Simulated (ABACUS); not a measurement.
## Energy of Br along an even scaling of the cell

System: Br (1 atom in the cell).
Method: Kohn-Sham DFT of a periodic cell, PBE, PseudoDojo NC SR 0.4.1 PBE standard, no spin polarisation (ABACUS 3.10.1).

The 7 runs differ only in the geometry, by an even scaling of the cell at fixed fractional positions. The structure derives from a Materials Project entry.

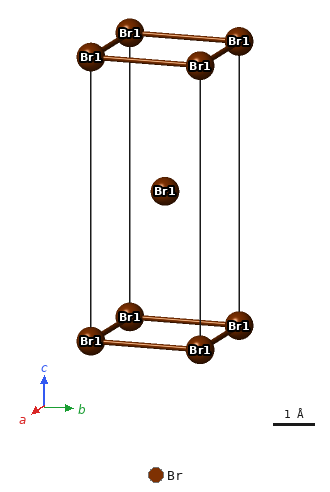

Figure 1. The structure of run 4 (ball-and-stick view of the cell 2 times as large as that of the calculation, set on its symmetry axes, seen slightly off an axis; atoms are numbered from 1 in the order of the input).

### The input of run 4
```
INPUT_PARAMETERS
suffix              Br
calculation         scf
basis_type          pw
pseudo_dir          ./
symmetry            1
dft_functional      pbe
ecutwfc             47
pseudo_rcut         10
nspin               1
nbands              8
ks_solver           dav
smearing_method     fd
smearing_sigma      0.00367493
scf_thr             1e-08
scf_nmax            100
mixing_type         broyden
mixing_beta         0.7
cal_force           1
cal_stress          1
kpar                4
```

### File STRU of run 4
```
ATOMIC_SPECIES
Br 79.9040 Br.upf

LATTICE_CONSTANT
1.8897261246

LATTICE_VECTORS
-1.4234917050 1.4234917050 3.5775173700
1.4234917050 -1.4234917050 3.5775173700
1.4234917050 1.4234917050 -3.5775173700

ATOMIC_POSITIONS
Direct

Br
0.0
1
0.0000000000 0.0000000000 0.0000000000 1 1 1
```

### File KPT of run 4
```
K_POINTS
0
Gamma
13 13 13 0 0 0
```

Command:
```bash
OMP_NUM_THREADS=1 mpirun -np 4 abacus > log
```

Lattice vectors (Å) and fractional positions of run 4:
```
  -1.423492    1.423492    3.577517
   1.423492   -1.423492    3.577517
   1.423492    1.423492   -3.577517
Br  0.000000  0.000000  0.000000
```

Run 6 differs from it as follows:
```diff
--1.4234917050 1.4234917050 3.5775173700
-1.4234917050 -1.4234917050 3.5775173700
-1.4234917050 1.4234917050 -3.5775173700
+-1.4422240072 1.4422240072 3.6245953657
+1.4422240072 -1.4422240072 3.6245953657
+1.4422240072 1.4422240072 -3.6245953657
```

### Results, with one run withheld

| run | volume per atom (Å³) | free energy per atom, from the lowest run given (meV) | pressure (GPa) |
| --- | --- | --- | --- |
| 1 | 27.257 | 32.84 | 4.17 |
| 2 | 27.837 | 19.66 | 3.13 |
| 3 | 28.417 | 10.05 | 2.20 |
| 4 | 28.997 | 3.62 | 1.37 |
| 5 | 29.577 | 0.00 | 0.64 |
| 6 | 30.157 | ? | ? |
| 7 | 30.737 | 0.01 | −0.59 |

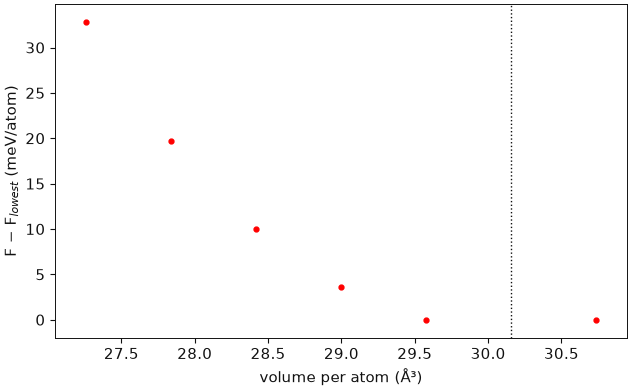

Figure 2. Free energy per atom of the runs given; the dotted line marks run 6.

What should run 6 give?

A cubic polynomial in V^(−2/3) (the Birch–Murnaghan form), fitted to the 6 runs given, misses them by under 0.01 meV per atom. With x = V^(−2/3) − 0.10652 Å⁻², it reads F = 5.8416 + 4278.8 x + 6.698e+05 x² + 3.4462e+06 x³ (meV per atom). At run 6 it gives −1.11 meV per atom, and the run itself gives −1.11. The slope of the fit gives a pressure −dF/dV of −0.01 GPa there, and the run prints −0.02 GPa. The fit has its minimum at 30.145 Å³ per atom, where V d²F/dV² gives 32 GPa. Cell shape and fractional positions are held, so this is the stiffness under even scaling; the relaxed bulk modulus wasn't computed and can be far lower in a crystal of layers, chains or molecules like this one.

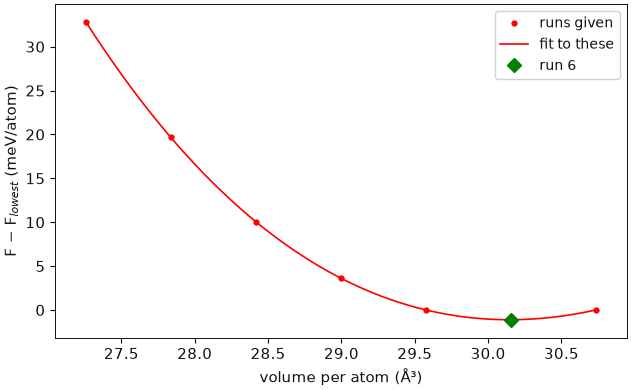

Figure 3. The fit and the withheld run.

### Some lines of the output (run 6)
```
[...]
                          Volume (Bohr^3) = 203.508
                             Volume (A^3) = 30.1567
 E_Fermi        0.2487851779         3.3848959974
 E_Fermi        0.2360830427         3.2120745822
 E_Fermi        0.2328552331         3.1681579787
 E_Fermi        0.2328203146         3.1676828883
 E_KS(sigma->0) -31.4519625807       -427.9259043806
 E_Fermi        0.2327678904         3.1669696208
 final etot is -427.92837912 eV
 EFERMI = 3.1669696208 eV
 TOTAL-PRESSURE: -0.159376 KBAR
 !FINAL_ETOT_IS -427.9283791233628449 eV
```

Notes: The cell holds an odd number of electrons but the run has no spin polarisation.

Timing: 7 timed runs behind this (PBE equation of state) needed 8.2 to 8.6 s of wall time each (median 8.3 s), on 4 MPI ranks of Intel Xeon Platinum 8559C (Emerald Rapids). The hosts were shared, so the times are rough.
